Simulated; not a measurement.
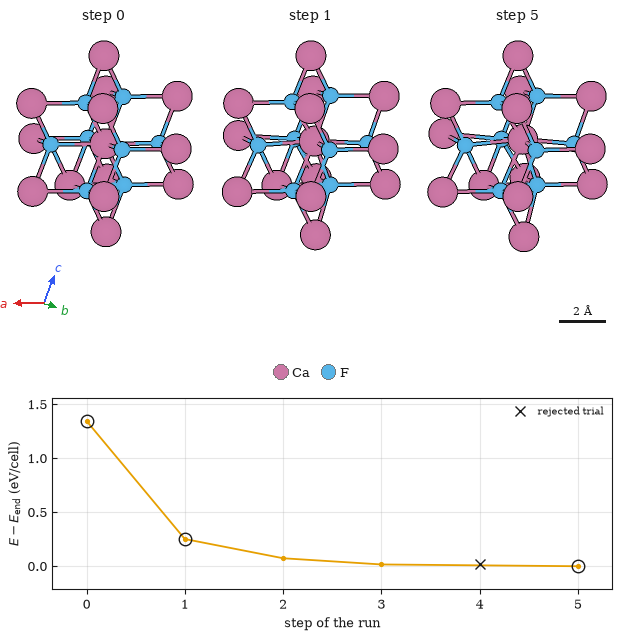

Frames of a relaxation of a defect cell of composition Ca17F32, marked on the history of the run. The picture is a ball-and-stick view of the atoms within 4.2 Å of the atom that moves most (axes of the cell of the calculation (origin shifted)), seen from a free direction.

Case: Ca interstitial, charge +0, atoms relaxed at the host's cell.

Theory: DFT PBE, scalar-relativistic, plane waves, PAW.

Input file:
```yaml
crystal:
  lattice:
    - [5.5117620964, -5.5117620964, -5.5117620964]
    - [-5.5117620964, -5.5117620964, 5.5117620964]
    - [-5.5117620964, 5.5117620964, -5.5117620964]
  atoms:
    - { symbol: Ca, position: [0.25, 0.75, 0.0] }
    - { symbol: Ca, position: [0.25, 1.0, 0.75] }
    - { symbol: Ca, position: [0.25, 0.25, 0.5] }
    - { symbol: Ca, position: [0.0, 0.75, 0.25] }
    - { symbol: Ca, position: [0.25, 0.5, 0.25] }
    - { symbol: Ca, position: [1.0, 1.0, 1.0] }
    - { symbol: Ca, position: [0.0, 0.25, 0.75] }
    - { symbol: Ca, position: [0.75, 0.75, 0.5] }
    - { symbol: Ca, position: [0.0, 0.5, 0.5] }
    - { symbol: Ca, position: [0.75, 1.0, 0.25] }
    - { symbol: Ca, position: [0.75, 0.25, 0.0] }
    - { symbol: Ca, position: [0.5, 0.75, 0.75] }
    - { symbol: Ca, position: [0.75, 0.5, 0.75] }
    - { symbol: Ca, position: [0.5, 1.0, 0.5] }
    - { symbol: Ca, position: [0.5, 0.25, 0.25] }
    - { symbol: Ca, position: [0.5, 0.5, 0.0] }
    - { symbol: F, position: [0.0, 0.25, 0.5] }
    - { symbol: F, position: [0.0, 0.5, 0.25] }
    - { symbol: F, position: [0.0, 0.75, 0.0] }
    - { symbol: F, position: [0.75, 0.25, 0.75] }
    - { symbol: F, position: [0.0, 0.0, 0.75] }
    - { symbol: F, position: [0.75, 0.5, 0.5] }
    - { symbol: F, position: [0.75, 0.75, 0.25] }
    - { symbol: F, position: [0.5, 0.25, 0.0] }
    - { symbol: F, position: [0.75, 0.0, 0.0] }
    - { symbol: F, position: [0.5, 0.5, 0.75] }
    - { symbol: F, position: [0.5, 0.75, 0.5] }
    - { symbol: F, position: [0.25, 0.25, 0.25] }
    - { symbol: F, position: [0.5, 0.0, 0.25] }
    - { symbol: F, position: [0.25, 0.5, 0.0] }
    - { symbol: F, position: [0.25, 0.75, 0.75] }
    - { symbol: F, position: [0.25, 0.0, 0.5] }
    - { symbol: F, position: [0.5, 0.75, 0.0] }
    - { symbol: F, position: [0.5, 0.0, 0.75] }
    - { symbol: F, position: [0.5, 0.25, 0.5] }
    - { symbol: F, position: [0.25, 0.75, 0.25] }
    - { symbol: F, position: [0.5, 0.5, 0.25] }
    - { symbol: F, position: [0.25, 0.0, 0.0] }
    - { symbol: F, position: [0.25, 0.25, 0.75] }
    - { symbol: F, position: [0.0, 0.75, 0.5] }
    - { symbol: F, position: [0.25, 0.5, 0.5] }
    - { symbol: F, position: [0.0, 0.0, 0.25] }
    - { symbol: F, position: [0.0, 0.25, 0.0] }
    - { symbol: F, position: [0.75, 0.75, 0.75] }
    - { symbol: F, position: [0.0, 0.5, 0.75] }
    - { symbol: F, position: [0.75, 0.0, 0.5] }
    - { symbol: F, position: [0.75, 0.25, 0.25] }
    - { symbol: F, position: [0.75, 0.5, 0.0] }
    - { symbol: Ca, position: [0.5, 0.5, 0.5] }
  host:
    lattice:
      - [0.0, 2.7558810482, 2.7558810482]
      - [2.7558810482, 0.0, 2.7558810482]
      - [2.7558810482, 2.7558810482, 0.0]
    atoms:
      - { symbol: Ca, position: [0.0, 0.0, 0.0] }
      - { symbol: F, position: [0.75, 0.75, 0.75] }
      - { symbol: F, position: [0.25, 0.25, 0.25] }
basis:
  ecutwfc: 420
  xc_grid: 2
kpoints:
  mp_grid: { grid: [2, 2, 2], shift: [0.5, 0.5, 0.5] }
hamiltonian:
  xc: pbe
scf:
  occupations: { method: gaussian, width: 0.01 }
output:
  forces: true
  stress: false
  eigenvalues: true
  charged_corrections:
    defect_position: [0.5, 0.5, 0.5]
    epsilon: [[8.7475, 0.0, 0.0], [0.0, 8.7475, 0.0], [0.0, 0.0, 8.7475]]
  write_density: true
  write_potential: true
  elf: true
  volumetric_format: npy
relax:
  adjacent_minimum: "off"
  f_tol: 0.025
  max_steps: 45
```

Command:
```bash
dft run input.yaml --threads 4 --pin off --max-ram 10240MiB --backend cpu --events-out ev --progress --plain --runs-dir out
```

What happens along the run?

Answer. The largest moves, 0.30 Å, are those of Ca3, Ca5, Ca8, Ca12, Ca13 and Ca15. Ca12 goes along [0 1 1]. Largest moves by element: Ca 0.30 Å, F 0.06 Å. The lattice vectors keep their values. Near-neighbour distances that change, for instance: Ca12–Ca49 2.756 → 3.052 Å, Ca12–F26 2.387 → 2.557 Å, Ca12–F25 2.387 → 2.277 Å, Ca14–F27 2.387 → 2.436 Å. Among the angles between lasting bonds that change: Ca5–F27–Ca49 70.5° → 77.0°, Ca5–F27–Ca14 109.5° → 103.0°, Ca12–F34–Ca14 109.5° → 115.7°. Over 4 accepted moves (5 points after the start) the energy falls by 1.346 eV per cell of the calculation. Largest force component: 1.9 eV/Å at the start, 0.012 eV/Å at the end. The line search rejected the trial step at point 4 of the run, counted from 0. From step 0 to 1: Ca atoms move most (0.18 Å), energy −1.094 eV per cell of the calculation. From step 1 to 5: Ca atoms move most (0.11 Å), energy −0.252 eV per cell of the calculation.

```csv
step,"E − E(0), meV/atom","largest force component, eV/Å",note
0,0.00,1.8861,
1,-22.32,0.5238,
2,-25.96,0.2263,
3,-27.13,0.0864,
4,-27.11,0.1822,rejected
5,-27.47,0.0125,
```

Timing: a run of the PBE relaxation behind this (49 atoms in its input) took 1.7 min (wall time) on 4 threads of Arm Neoverse V1, with a peak memory of 1.6 GiB. The machine was shared, and the program was a development build.
